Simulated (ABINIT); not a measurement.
# Electronic-structure run of Bi (part 1 of 4)

Bi (1 atom in the cell), computed with Kohn-Sham DFT of a periodic cell, BLYP, spin-orbit coupling, JTH PAW PBE v2.0, no spin polarisation (ABINIT 10.8.3).

The structure derives from a Materials Project entry.

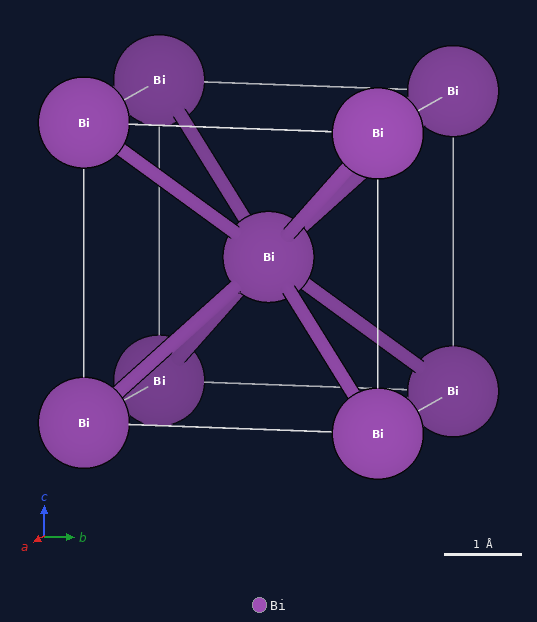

Fig. 1: The structure (ball-and-stick view of the cell 2 times as large as that of the calculation, set on its symmetry axes, seen slightly off an axis).

### Results in brief

| quantity | value |
| --- | --- |
| outcome | converged |
| space group (tolerance 0.01 Å) | Im-3m (229) |
| electrons treated | 15 |
| free energy | −1960.9596 eV |
| Fermi energy | 8.108 eV |
| gap on the k-point mesh | none (metallic) |
| pressure | 4.91 GPa |
| largest force (length of the vector) | under 0.001 eV/Å |
| hardware | 1 thread of Arm Neoverse N1, 16 GiB of memory available, shared host |
| wall time | 2.3 min |
| peak memory | 0.11 GiB |

### Input
```
# Datasets: ground state, then fixed potential
ndtset 2

# Pseudopotentials
pp_dirpath "./"
pseudos "Bi.GGA_PBE-JTH.xml"

# Structure
acell 3.4319383527 3.4319383527 3.4319383527 Angstrom
rprim
    -0.5773502692     0.5773502692     0.5773502692
     0.5773502692    -0.5773502692     0.5773502692
     0.5773502692     0.5773502692    -0.5773502692
ntypat 1
znucl 83
natom 1
typat 1
xred
     0.0000000000     0.0000000000     0.0000000000

# Plane-wave basis
ecut 408.170794 eV
pawecutdg 30.0

# Exchange and correlation
ixc -106131

# Bands and occupations
occopt 3
tsmear 0.05 eV

# Spin
nspinor 2
nspden 1
pawspnorb 1

# SCF cycle
nstep 100

# Output
iomode 3
prtwf 0
prteig 0
prtebands 0
enunit 1
prtden1 1
prtvha1 1
prtvclmb1 1
prtpot1 1

# Dataset 1
kptopt1 4
ngkpt1 9 9 9
nshiftk1 1
shiftk1 0.0 0.0 0.0
nband1 24
tolvrs1 1.0e-9

# Dataset 2: bands along G-H-N-G-P-H
iscf2 -2
getden2 1
nband2 32
nbdbuf2 2
tolwfr2 1.0e-12
kptopt2 -5
ndivsm2 6
prteig2 1
prtvol2 -3
kptbounds2
     0.0000000000     0.0000000000     0.0000000000
     0.5000000000    -0.5000000000     0.5000000000
     0.0000000000     0.0000000000     0.5000000000
     0.0000000000     0.0000000000     0.0000000000
     0.2500000000     0.2500000000     0.2500000000
     0.5000000000    -0.5000000000     0.5000000000
```

Launched with:
```bash
abinit run.abi > log 2>&1
```

### Log
```
.Version 10.8.3 of ABINIT
 DATASET    1 : space group I4 3 2 (#211); Bravais cI (body-center cubic)
================================================================================
 Values of the parameters that define the memory need for DATASET  1.
     intxc =       0    ionmov =       0      iscf =      17    lmnmax =      18
     lnmax =       6     mgfft =      24  mpssoang =       3    mqgrid =    3001
     natom =       1  nloc_mem =       2    nspden =       1   nspinor =       2
    nsppol =       1      nsym =      24    n1xccc =       1    ntypat =       1
    occopt =       3   xclevel =       2
       mpw =         603          nfft =       13824          nkpt =          39
 PAW method is used; the additional fine FFT grid is defined by:
   mgfftf=        32    nfftf =     32768
================================================================================
================================================================================

 DATASET    2 : space group I4 3 2 (#211); Bravais cI (body-center cubic)
================================================================================
 Values of the parameters that define the memory need for DATASET  2.
     intxc =       0    ionmov =       0      iscf =      -2    lmnmax =      18
     lnmax =       6     mgfft =      24  mpssoang =       3    mqgrid =    3001
     natom =       1  nloc_mem =       2    nspden =       1   nspinor =       2
    nsppol =       1      nsym =      24    n1xccc =       1    ntypat =       1
    occopt =       3   xclevel =       2
       mpw =         603          nfft =       13824          nkpt =          35
 PAW method is used; the additional fine FFT grid is defined by:
   mgfftf=        32    nfftf =     32768
================================================================================
================================================================================

--------------------------------------------------------------------------------
------------- Echo of variables that govern the present computation ------------
--------------------------------------------------------------------------------
 -outvars: echo values of preprocessed input variables --------
            acell      6.4854235676E+00  6.4854235676E+00  6.4854235676E+00 Bohr
              amu      2.08980370E+02
             ecut      1.50000000E+01 Hartree
           enunit           1
           getden1          0
           getden2          1
             iscf1         17
             iscf2         -2
              ixc     -106131
           jdtset        1    2
           kptopt1          4
           kptopt2         -5
         kptrlatt        9    0    0      0    9    0      0    0    9
          kptrlen1     5.83688121E+01
          kptrlen2     3.00000000E+01
            natom           1
            nband1         24
            nband2         32
           nbdbuf1          0
           nbdbuf2          2
           ndtset           2
           ndivsm1          0
           ndivsm2          6
            ngfft          24      24      24
          ngfftdg          32      32      32
             nkpt1         39
             nkpt2         35
          nspinor           2
            nstep         100
             nsym          24
           ntypat           1
           occopt           3
        pawcpxocc           2
        pawecutdg      3.00000000E+01 Hartree
        pawspnorb           1
         pawxcdev           0
        prtebands           0
           prteig1          0
           prteig2          1
           prtpot1          1
           prtpot2          0
         prtvclmb1          1
         prtvclmb2          0
           prtvha1          1
           prtvha2          0
           prtvol1          0
           prtvol2         -3
            prtwf           0
            rprim     -5.7735026920E-01  5.7735026920E-01  5.7735026920E-01
                       5.7735026920E-01 -5.7735026920E-01  5.7735026920E-01
                       5.7735026920E-01  5.7735026920E-01 -5.7735026920E-01
           shiftk1     0.00000000E+00  0.00000000E+00  0.00000000E+00
           shiftk2     5.00000000E-01  5.00000000E-01  5.00000000E-01
          spgroup         211
           tolvrs1     1.00000000E-09
           tolvrs2     0.00000000E+00
           tolwfr1     0.00000000E+00
           tolwfr2     1.00000000E-12
           tsmear      1.83746611E-03 Hartree
            typat      1
           useylm           1
            znucl       83.00000

================================================================================

 chkinp: Checking input parameters for consistency, jdtset=   1.

 chkinp: Checking input parameters for consistency, jdtset=   2.

================================================================================
== DATASET  1 ==================================================================

--- !DatasetInfo
iteration_state: {dtset: 1, }
dimensions: {natom: 1, nkpt: 39, mband: 24, nsppol: 1, nspinor: 2, nspden: 1, mpw: 603, }
cutoff_energies: {ecut:  15.0, pawecutdg:  30.0, }
electrons: {nelect:   1.50000000E+01, charge:   0.00000000E+00, occopt:   3.00000000E+00, tsmear:   1.83746611E-03, }
meta: {optdriver: 0, ionmov: 0, optcell: 0, iscf: 17, paral_kgb: 0, }
...

 Real(R)+Recip(G) space primitive vectors, cartesian coordinates (Bohr,Bohr^-1):
 R(1)= -3.7443610  3.7443610  3.7443610  G(1)=  0.0000000  0.1335341  0.1335341
 R(2)=  3.7443610 -3.7443610  3.7443610  G(2)=  0.1335341  0.0000000  0.1335341
 R(3)=  3.7443610  3.7443610 -3.7443610  G(3)=  0.1335341  0.1335341  0.0000000
 Unit cell volume ucvol=  2.0998736E+02 bohr^3
 Angles (23,13,12)=  1.09471221E+02  1.09471221E+02  1.09471221E+02 degrees

 Coarse grid specifications (used for wave-functions):

 getcut: wavevector=  0.0000  0.0000  0.0000  ngfft=  24  24  24
         ecut(hartree)=     15.000   => boxcut(ratio)=   2.12257

 Fine grid specifications (used for densities):

 getcut: wavevector=  0.0000  0.0000  0.0000  ngfft=  32  32  32
         ecut(hartree)=     30.000   => boxcut(ratio)=   2.00313

--- Pseudopotential description ------------------------------------------------
- pspini: atom type   1  psp file is ./Bi.GGA_PBE-JTH.xml
 Pseudopotential format is: paw10
 basis_size (lnmax)=  6 (lmn_size= 18), orbitals=   0   0   1   1   2   2
 Spheres core radius: rc_sph= 2.41230754
 Shapefunction is BESSEL type: shapef(r,l)=aa(1,l)*jl(q(1,l)*r)+aa(2,l)*jl(q(2,l)*r)
 Radius for shape functions =  2.20555141
 Compensation charge density is not taken into account in XC energy/potential

   4.19464370E+02                                ecore*ucvol(ha*bohr**3)
--------------------------------------------------------------------------------

================================================================================

--- !BeginCycle
iteration_state: {dtset: 1, }
solver: {iscf: 17, nstep: 100, nline: 4, wfoptalg: 10, }
tolerances: {tolvrs: 1.00E-09, }
...

     iter   Etot(hartree)      deltaE(h)  residm     nres2
 ETOT  1  -71.415023677155    -7.142E+01 1.776E+00 1.658E-01
 ETOT  2  -72.063187670029    -6.482E-01 8.014E-02 2.299E-01
 ETOT  3  -72.064487223741    -1.300E-03 8.667E-02 9.027E-02
 ETOT  4  -72.064126210596     3.610E-04 1.991E-02 3.445E-02
 ETOT  5  -72.063939423425     1.868E-04 1.092E-02 2.359E-03
 ETOT  6  -72.063936534808     2.889E-06 7.805E-03 2.332E-04
 ETOT  7  -72.063936168439     3.664E-07 5.688E-03 1.834E-05
 ETOT  8  -72.063936089832     7.861E-08 6.100E-03 3.961E-06
 ETOT  9  -72.063936040479     4.935E-08 4.480E-03 4.794E-08
 ETOT 10  -72.063936043692    -3.214E-09 7.456E-03 6.336E-09
 ETOT 11  -72.063936044363    -6.707E-10 2.971E-03 1.815E-08
 ETOT 12  -72.063936043701     6.624E-10 3.645E-03 4.572E-09
 ETOT 13  -72.063936043710    -9.422E-12 1.130E-03 4.403E-09
 ETOT 14  -72.063936043739    -2.889E-11 1.135E-03 3.776E-10

 At SCF step   14       nres2   =  3.78E-10 < tolvrs=  1.00E-09 =>converged.

 Cartesian components of stress tensor (hartree/bohr^3)
  sigma(1 1)= -1.67021961E-04  sigma(3 2)=  0.00000000E+00
  sigma(2 2)= -1.67021961E-04  sigma(3 1)=  0.00000000E+00
  sigma(3 3)= -1.67021961E-04  sigma(2 1)=  0.00000000E+00

--- !ResultsGS
iteration_state: {dtset: 1, }
comment   : Summary of ground state results
lattice_vectors:
- [ -3.7443610,   3.7443610,   3.7443610, ]
- [  3.7443610,  -3.7443610,   3.7443610, ]
- [  3.7443610,   3.7443610,  -3.7443610, ]
lattice_lengths: [   6.48542,    6.48542,    6.48542, ]
lattice_angles: [109.471, 109.471, 109.471, ] # degrees, (23, 13, 12)
lattice_volume:   2.0998736E+02
convergence: {deltae: -2.889E-11, res2:  3.776E-10, residm:  1.135E-03, diffor: null, }
etotal    :  -7.20639360E+01
entropy   :   0.00000000E+00
fermie    :   2.97953821E-01
cartesian_stress_tensor: # hartree/bohr^3
- [ -1.67021961E-04,   0.00000000E+00,   0.00000000E+00, ]
- [  0.00000000E+00,  -1.67021961E-04,   0.00000000E+00, ]
- [  0.00000000E+00,   0.00000000E+00,  -1.67021961E-04, ]
pressure_GPa:   4.9140E+00
xred      :
- [  0.0000E+00,   0.0000E+00,   0.0000E+00, Bi]
cartesian_forces: # hartree/bohr
- [ -0.00000000E+00,  -0.00000000E+00,  -0.00000000E+00, ]
force_length_stats: {min:   0.00000000E+00, max:   0.00000000E+00, mean:   0.00000000E+00, }
...

 Integrated electronic density in atomic spheres:
 ------------------------------------------------
 Atom  Sphere_radius  Integrated_density
    1        2.41231         12.23928622

================================================================================

 ----iterations are completed or convergence reached----

 Mean square residual over all n,k,spin=   37.760E-07; max=  11.346E-04
 reduced coordinates (array xred) for    1 atoms
       0.000000000000      0.000000000000      0.000000000000
 rms dE/dt=  0.0000E+00; max dE/dt=  0.0000E+00; dE/dt below (all hartree)
    1       0.000000000000      0.000000000000      0.000000000000

 cartesian coordinates (angstrom) at end:
    1      0.00000000000000     0.00000000000000     0.00000000000000

 cartesian forces (hartree/bohr) at end:
    1     -0.00000000000000    -0.00000000000000    -0.00000000000000
 frms,max,avg= 0.0000000E+00 0.0000000E+00   0.000E+00  0.000E+00  0.000E+00 h/b

 cartesian forces (eV/Angstrom) at end:
    1     -0.00000000000000    -0.00000000000000    -0.00000000000000
 frms,max,avg= 0.0000000E+00 0.0000000E+00   0.000E+00  0.000E+00  0.000E+00 e/A
 length scales=  6.485423567602  6.485423567602  6.485423567602 bohr
              =  3.431938352700  3.431938352700  3.431938352700 angstroms
 Fermi (or HOMO) energy (eV) =   8.10774   Average Vxc (eV)=  -8.86647
 Eigenvalues (   eV  ) for nkpt=  39  k points:
 kpt#   1, nband= 24, wtk=  0.00137, kpt=  0.0000  0.0000  0.0000 (reduced coord)
 -16.15830  -16.15830  -16.15830  -16.15830  -13.26650  -13.26650  -13.17426  -13.17426
 -13.17426  -13.17426   -5.16029   -5.16029   10.77320   10.77320   14.36281   14.36281
  14.36281   14.36281   17.81042   17.81042   19.22150   19.22150   19.22150   19.22150
 prteigrs : prtvol=0 or 1, do not print more k-points.

--- !EnergyTerms
iteration_state     : {dtset: 1, }
comment             : Components of total free energy in Hartree
kinetic             :  4.86655438486693E+00
hartree             :  1.76854589234428E+01
xc                  : -2.51037527432832E+00
Ewald energy        : -5.46707112920566E+01
psp_core            :  1.99756965260784E+00
local_psp           : -5.92339889475773E+01
PAW spherical_terms :  1.98017025009916E+01
internal            : -7.20637900520530E+01
'-kT*entropy'       : -1.45120095126839E-04
total_energy        : -7.20639351721482E+01
total_energy_eV     : -1.96095957437466E+03
...

--- !EnergyTermsDC
iteration_state     : {dtset: 1, }
comment             : '"Double-counting" decomposition of free energy'
band_energy         : -4.81942626614962E+00
Ewald energy        : -5.46707112920566E+01
psp_core            :  1.99756965260784E+00
xc_dc               : -1.73600716829286E+01
PAW spherical_terms :  2.78884866488295E+00
internal            : -7.20637909236439E+01
'-kT*entropy'       : -1.45120095126839E-04
total_energy_dc     : -7.20639360437391E+01
total_energy_dc_eV  : -1.96095959809186E+03
...

--- !EnergyTermsWithPAWCore
iteration_state     : {dtset: 1, }
comment             : 'Components of total free energy, including PAW core contributions'
Total energy        : -2.15319651839043E+04
Total energy DC     : -2.15319651847759E+04
Total energy (eV)   : -5.85914621254235E+05
Total energy DC (eV): -5.85914621277952E+05
...

 Cartesian components of stress tensor (hartree/bohr^3)
  sigma(1 1)= -1.67021961E-04  sigma(3 2)=  0.00000000E+00
  sigma(2 2)= -1.67021961E-04  sigma(3 1)=  0.00000000E+00
  sigma(3 3)= -1.67021961E-04  sigma(2 1)=  0.00000000E+00

-Cartesian components of stress tensor (GPa)         [Pressure=  4.9140E+00 GPa]
- sigma(1 1)= -4.91395576E+00  sigma(3 2)=  0.00000000E+00
- sigma(2 2)= -4.91395576E+00  sigma(3 1)=  0.00000000E+00
- sigma(3 3)= -4.91395576E+00  sigma(2 1)=  0.00000000E+00

================================================================================
== DATASET  2 ==================================================================

--- !DatasetInfo
iteration_state: {dtset: 2, }
dimensions: {natom: 1, nkpt: 35, mband: 32, nsppol: 1, nspinor: 2, nspden: 1, mpw: 603, }
cutoff_energies: {ecut:  15.0, pawecutdg:  30.0, }
electrons: {nelect:   1.50000000E+01, charge:   0.00000000E+00, occopt:   3.00000000E+00, tsmear:   1.83746611E-03, }
meta: {optdriver: 0, ionmov: 0, optcell: 0, iscf: -2, paral_kgb: 0, }
...

 mkfilename : getden/=0, take file _DEN from output of DATASET   1.
```
